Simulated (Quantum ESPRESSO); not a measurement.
## Relaxation of cell and atoms of ZrO2 (part 1 of 2)

- system: ZrO2 (12 atoms in the cell)
- method: Kohn-Sham DFT of a periodic cell, B86bPBE, PseudoDojo 0.4.1 SR PBE standard (Quantum ESPRESSO 7.5)

The structure derives from an entry of the Crystallography Open Database. The run did not end well.

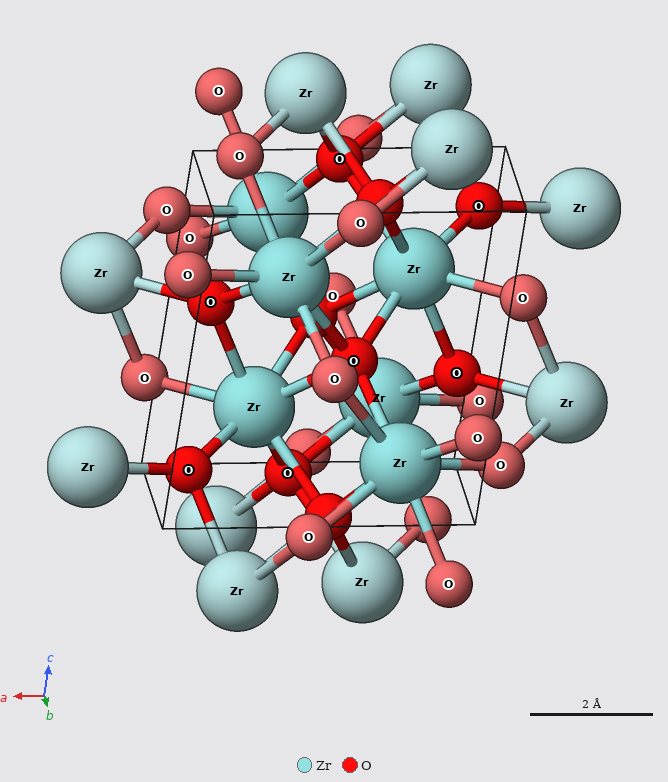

*The input geometry (ball-and-stick view of the cell of the calculation, seen at an oblique angle; neighbours outside the cell are drawn fainter).*

## Input
```
&CONTROL
  calculation = 'vc-relax'
  prefix = 'pwscf'
  outdir = './tmp'
  pseudo_dir = './pseudo'
  tprnfor = .true.
  tstress = .true.
  disk_io = 'low'
  nstep = 40
  forc_conv_thr = 0.0004
  etot_conv_thr = 1d-05
/
&SYSTEM
  ibrav = 0
  nat = 12
  ntyp = 2
  ecutwfc = 84
  nbnd = 62
  input_dft = 'b86bpbe'
  occupations = 'smearing'
  smearing = 'fd'
  degauss = 0.00367493
/
&ELECTRONS
  conv_thr = 2.4d-09
  electron_maxstep = 120
  mixing_beta = 0.5
/
&IONS
  ion_dynamics = 'bfgs'
/
&CELL
  cell_dynamics = 'bfgs'
  press = 0
  press_conv_thr = 0.3
/
ATOMIC_SPECIES
Zr    91.2240 Zr.upf
O     15.9990 O.upf
CELL_PARAMETERS angstrom
   5.1487000000    0.0000000000    0.0000000000
   0.0000000000    5.2023000000    0.0000000000
  -0.8477618041    0.0000000000    5.2551587544
ATOMIC_POSITIONS crystal
Zr     0.2762000000    0.4603000000    0.7090000000
Zr     0.7238000000    0.9603000000    0.7910000000
Zr     0.7238000000    0.5397000000    0.2910000000
Zr     0.2762000000    0.0397000000    0.2090000000
O      0.0694000000    0.1685000000    0.8463000000
O      0.9306000000    0.6685000000    0.6537000000
O      0.9306000000    0.8315000000    0.1537000000
O      0.0694000000    0.3315000000    0.3463000000
O      0.4490000000    0.7441000000    0.9792000000
O      0.5510000000    0.2441000000    0.5208000000
O      0.5510000000    0.2559000000    0.0208000000
O      0.4490000000    0.7559000000    0.4792000000
K_POINTS automatic
3 3 3 0 0 0
```

Hardware: 1 thread of Arm Neoverse V1, 24 GiB of memory available, shared host.

Run as:
```bash
OMP_NUM_THREADS=1 pw.x -in pw.in > pw.out
```

## Output
```
This program is part of the open-source Quantum ESPRESSO suite
     for quantum simulation of materials; please cite
         "P. Giannozzi et al., J. Phys.:Condens. Matter 21 395502 (2009);
         "P. Giannozzi et al., J. Phys.:Condens. Matter 29 465901 (2017);
         "P. Giannozzi et al., J. Chem. Phys. 152 154105 (2020);
          URL
     in publications or presentations arising from this work. More details at

     IMPORTANT: XC functional enforced from input :
     Exchange-correlation= B86BPBE
                           (   1   4  22   4   0   0   0)
     Any further DFT definition will be discarded
     Please, verify this is what you really want

     Message from routine setup:
     using ibrav=0 with symmetry is DISCOURAGED, use correct ibrav instead

     G-vector sticks info
     --------------------
     sticks:   dense  smooth     PW     G-vecs:    dense   smooth      PW
     Sum        2557    2557    689                98819    98819   14015

     Using Slab Decomposition

     bravais-lattice index     =            0
     lattice parameter (alat)  =       9.7296  a.u.
     unit-cell volume          =     949.8946 (a.u.)^3
     number of atoms/cell      =           12
     number of atomic types    =            2
     number of electrons       =        96.00
     number of Kohn-Sham states=           62
     kinetic-energy cutoff     =      84.0000  Ry
     charge density cutoff     =     336.0000  Ry
     scf convergence threshold =      2.4E-09
     mixing beta               =       0.5000
     number of iterations used =            8  plain     mixing
     energy convergence thresh.=      1.0E-05
     force convergence thresh. =      4.0E-04
     press convergence thresh. =      3.0E-01
     Exchange-correlation= B86BPBE
                           (   1   4  22   4   0   0   0)
     nstep                     =           40

     celldm(1)=   9.729633  celldm(2)=   0.000000  celldm(3)=   0.000000
     celldm(4)=   0.000000  celldm(5)=   0.000000  celldm(6)=   0.000000

     crystal axes: (cart. coord. in units of alat)
               a(1) = (   1.000000   0.000000   0.000000 )
               a(2) = (   0.000000   1.010410   0.000000 )
               a(3) = (  -0.164656   0.000000   1.020677 )

     reciprocal axes: (cart. coord. in units 2 pi/alat)
               b(1) = (  1.000000 -0.000000  0.161320 )
               b(2) = (  0.000000  0.989697 -0.000000 )
               b(3) = (  0.000000  0.000000  0.979742 )

     PseudoPot. # 1 for Zr read from file:
     Zr.upf
     Pseudo is Norm-conserving + core correction, Zval = 12.0
     Generated using ONCVPSP code by D. R. Hamann
     Using radial grid of 1622 points,  6 beta functions with:
                l(1) =   0
                l(2) =   0
                l(3) =   1
                l(4) =   1
                l(5) =   2
                l(6) =   2

     PseudoPot. # 2 for O  read from file:
     O.upf
     Pseudo is Norm-conserving + core correction, Zval =  6.0
     Generated using ONCVPSP code by D. R. Hamann
     Using radial grid of  936 points,  5 beta functions with:
                l(1) =   0
                l(2) =   0
                l(3) =   1
                l(4) =   1
                l(5) =   2

     atomic species   valence    mass     pseudopotential
     Zr               12.00    91.22400     Zr( 1.00)
     O                 6.00    15.99900     O ( 1.00)

      4 Sym. Ops., with inversion, found ( 2 have fractional translation)

   Cartesian axes

     site n.     atom                  positions (alat units)
         1        Zr     tau(   1) = (   0.1594592   0.4650919   0.7236599  )
         2        Zr     tau(   2) = (   0.5935575   0.9702971   0.8073554  )
         3        Zr     tau(   3) = (   0.6758852   0.5453185   0.2970170  )
         4        Zr     tau(   4) = (   0.2417870   0.0401133   0.2133215  )
         5        O      tau(   5) = (  -0.0699480   0.1702542   0.8637988  )
         6        O      tau(   6) = (   0.8229647   0.6754593   0.6672164  )
         7        O      tau(   7) = (   0.9052924   0.8401562   0.1568780  )
         8        O      tau(   8) = (   0.0123798   0.3349510   0.3534604  )
         9        O      tau(   9) = (   0.2877693   0.7518464   0.9994467  )
        10        O      tau(  10) = (   0.4652474   0.2466412   0.5315685  )
        11        O      tau(  11) = (   0.5475752   0.2585640   0.0212301  )
        12        O      tau(  12) = (   0.3700971   0.7637692   0.4891083  )

     number of k points=    10  Fermi-Dirac smearing, width (Ry)=  0.0037
                       cart. coord. in units 2pi/alat
        k(    1) = (   0.0000000   0.0000000   0.0000000), wk =   0.0740741
        k(    2) = (   0.0000000   0.0000000   0.3265807), wk =   0.1481481
        k(    3) = (   0.0000000   0.3298990   0.0000000), wk =   0.1481481
        k(    4) = (   0.0000000   0.3298990   0.3265807), wk =   0.2962963
        k(    5) = (   0.3333333   0.0000000   0.0537733), wk =   0.1481481
        k(    6) = (   0.3333333   0.0000000   0.3803540), wk =   0.1481481
        k(    7) = (   0.3333333   0.0000000  -0.2728074), wk =   0.1481481
        k(    8) = (   0.3333333   0.3298990   0.0537733), wk =   0.2962963
        k(    9) = (   0.3333333   0.3298990   0.3803540), wk =   0.2962963
        k(   10) = (   0.3333333   0.3298990  -0.2728074), wk =   0.2962963

     Dense  grid:    98819 G-vectors     FFT dimensions: (  60,  60,  60)

     Initial potential from superposition of free atoms

     starting charge      95.9905, renormalised to      96.0000
     Starting wfcs are   72 randomized atomic wfcs

     Self-consistent Calculation

     iteration #  1     ecut=    84.00 Ry     beta= 0.50
     Davidson diagonalization with overlap
     ethr =  1.00E-02,  avg # of iterations =  2.0

     total energy              =    -670.24353414 Ry
     estimated scf accuracy    <       4.54593919 Ry

     iteration #  2     ecut=    84.00 Ry     beta= 0.50
     Davidson diagonalization with overlap
     ethr =  4.74E-03,  avg # of iterations =  3.1

     total energy              =    -671.55179601 Ry
     estimated scf accuracy    <       1.74908922 Ry

     iteration #  3     ecut=    84.00 Ry     beta= 0.50
     Davidson diagonalization with overlap
     ethr =  1.82E-03,  avg # of iterations =  2.0

     total energy              =    -671.88292095 Ry
     estimated scf accuracy    <       0.03853918 Ry

     iteration #  4     ecut=    84.00 Ry     beta= 0.50
     Davidson diagonalization with overlap
     ethr =  4.01E-05,  avg # of iterations =  7.6

     total energy              =    -671.89324931 Ry
     estimated scf accuracy    <       0.01599112 Ry

     iteration #  5     ecut=    84.00 Ry     beta= 0.50
     Davidson diagonalization with overlap
     ethr =  1.67E-05,  avg # of iterations =  3.4

     total energy              =    -671.89551438 Ry
     estimated scf accuracy    <       0.00090341 Ry

     iteration #  6     ecut=    84.00 Ry     beta= 0.50
     Davidson diagonalization with overlap
     ethr =  9.41E-07,  avg # of iterations =  7.9

     total energy              =    -671.89572900 Ry
     estimated scf accuracy    <       0.00010974 Ry

     iteration #  7     ecut=    84.00 Ry     beta= 0.50
     Davidson diagonalization with overlap
     ethr =  1.14E-07,  avg # of iterations =  3.3

     total energy              =    -671.89576395 Ry
     estimated scf accuracy    <       0.00005292 Ry

     iteration #  8     ecut=    84.00 Ry     beta= 0.50
     Davidson diagonalization with overlap
     ethr =  5.51E-08,  avg # of iterations =  2.0

     total energy              =    -671.89576797 Ry
     estimated scf accuracy    <       0.00000437 Ry

     iteration #  9     ecut=    84.00 Ry     beta= 0.50
     Davidson diagonalization with overlap
     ethr =  4.55E-09,  avg # of iterations =  4.1

     total energy              =    -671.89576966 Ry
     estimated scf accuracy    <       0.00000147 Ry

     iteration # 10     ecut=    84.00 Ry     beta= 0.50
     Davidson diagonalization with overlap
     ethr =  1.53E-09,  avg # of iterations =  2.0

     total energy              =    -671.89576986 Ry
     estimated scf accuracy    <       0.00000005 Ry

[... 115 further cycles ...]
     iteration #  1     ecut=    84.00 Ry     beta= 0.50
     Davidson diagonalization with overlap
     ethr =  1.00E-06,  avg # of iterations =  4.3

     Threshold (ethr) on eigenvalues was too large:
     Diagonalizing with lowered threshold

     Davidson diagonalization with overlap
     ethr =  5.07E-08,  avg # of iterations =  1.8

     total energy              =    -671.90105011 Ry
     estimated scf accuracy    <       0.00004794 Ry

     iteration #  2     ecut=    84.00 Ry     beta= 0.50
     Davidson diagonalization with overlap
     ethr =  4.99E-08,  avg # of iterations =  2.0

     total energy              =    -671.90105226 Ry
     estimated scf accuracy    <       0.00000515 Ry

     iteration #  3     ecut=    84.00 Ry     beta= 0.50
     Davidson diagonalization with overlap
     ethr =  5.37E-09,  avg # of iterations =  2.0

     total energy              =    -671.90105285 Ry
     estimated scf accuracy    <       0.00000051 Ry

     iteration #  4     ecut=    84.00 Ry     beta= 0.50
     Davidson diagonalization with overlap
     ethr =  5.36E-10,  avg # of iterations =  3.2

     total energy              =    -671.90105294 Ry
     estimated scf accuracy    <       0.00000013 Ry

     iteration #  5     ecut=    84.00 Ry     beta= 0.50
     Davidson diagonalization with overlap
     ethr =  1.36E-10,  avg # of iterations =  2.0

     total energy              =    -671.90105296 Ry
     estimated scf accuracy    <          1.3E-09 Ry

     iteration #  6     ecut=    84.00 Ry     beta= 0.50
     Davidson diagonalization with overlap
     ethr =  1.33E-12,  avg # of iterations =  5.9

     total energy              =    -671.90105296 Ry
     estimated scf accuracy    <          5.0E-10 Ry

     iteration #  7     ecut=    84.00 Ry     beta= 0.50
     Davidson diagonalization with overlap
     ethr =  5.17E-13,  avg # of iterations =  2.0

     total energy              =    -671.90105296 Ry
     estimated scf accuracy    <          7.1E-11 Ry

     iteration #  8     ecut=    84.00 Ry     beta= 0.50
     Davidson diagonalization with overlap
     ethr =  1.00E-13,  avg # of iterations =  3.9

     total energy              =    -671.90105296 Ry
     estimated scf accuracy    <          5.1E-11 Ry

     iteration #  9     ecut=    84.00 Ry     beta= 0.50
     Davidson diagonalization with overlap
     ethr =  1.00E-13,  avg # of iterations =  2.0
```

Timing: the B86bPBE cell relaxation behind this (12 atoms in its input) was stopped at its time limit after 40 min of wall time on one thread of Arm Neoverse V1. The machine was shared with other jobs, which can slow a run.
